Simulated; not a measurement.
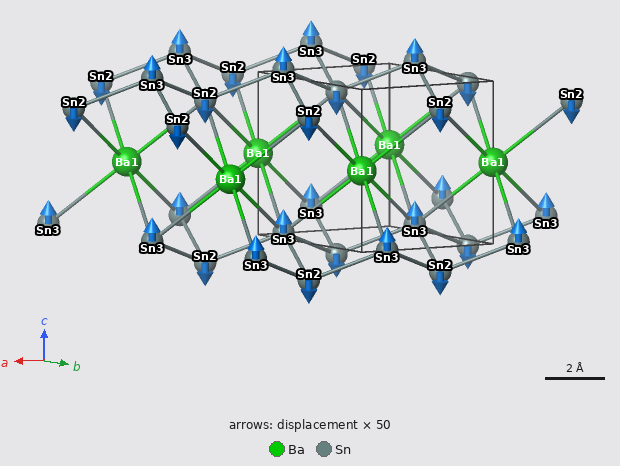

A relaxation of solid BaSn2 (set up in P-3m1). The starting structure is drawn; blue arrows show the displacements (the part carried along by the change of the cell is left out), 50 times their true length.

A ball-and-stick model of the cell of the calculation, repeated 2 × 1 × 1 with one cell outlined, seen from a free direction.

Method: DFT PBE, scalar-relativistic, plane waves, PAW.

Input file:
```yaml
crystal:
  lattice:
    - [4.71382523, 0.0, 0.0]
    - [-2.35691261, 4.08229256, 0.0]
    - [0.0, 0.0, 5.64353275]
  atoms:
    - { symbol: Ba, position: [0.0, 0.0, 0.5] }
    - { symbol: Sn, position: [0.66666669, 0.33333334, 0.89830738] }
    - { symbol: Sn, position: [0.33333334, 0.66666669, 0.10169259] }
basis:
  ecutwfc: 420
kpoints:
  mp_grid: { grid: [9, 9, 6] }
hamiltonian:
  xc: pbe
scf:
  occupations: { method: gaussian, width: 0.01 }
output:
  forces: true
  stress: true
  eigenvalues: true
relax:
  adjacent_minimum: "off"
  f_tol: 0.01
  max_steps: 80
  cell: { stress_tol: 0.05 }
```

Run as
```bash
dft run input.yaml --threads 1 --pin off --max-ram 2048MiB --backend cpu --events-out ev --progress --plain --runs-dir out
```

**What did the optimiser do to the structure, and how much energy did it gain?**

After 4 accepted moves (5 points after the start) the energy has fallen by 5.9 meV per cell of the calculation. Largest force component: 0.11 eV/Å at the start, 0.00084 eV/Å at the end. Pressure: 0.32 GPa at the start and 0.00 GPa at the end. The SCF was repeated once at an unchanged geometry on a basis and grid sized afresh for the cell, which shifted the energy by 0.1 meV per cell of the calculation at most. The largest moves relative to the cell, 0.016 Å, are those of Sn2 and Sn3. Sn2 goes along −c. Ba stays in place. The volume changes by +0.7 %, with a = b 4.714 → 4.761 Å (+1.0 %), c 5.644 → 5.567 Å (−1.4 %). Some distances before and after: Sn2–Sn3 2.954 → 2.986 Å, Ba1–Sn2 3.530 → 3.522 Å. The space group stays P-3m1 (No. 164).

Time and hardware: the PBE cell relaxation behind this (3 atoms in its input) took 54 s of wall time on one thread of Intel Xeon Platinum 8259CL (Skylake/Cascade Lake), with a peak memory of 0.49 GiB. The host was shared, so the time is rough. The program was a development build.
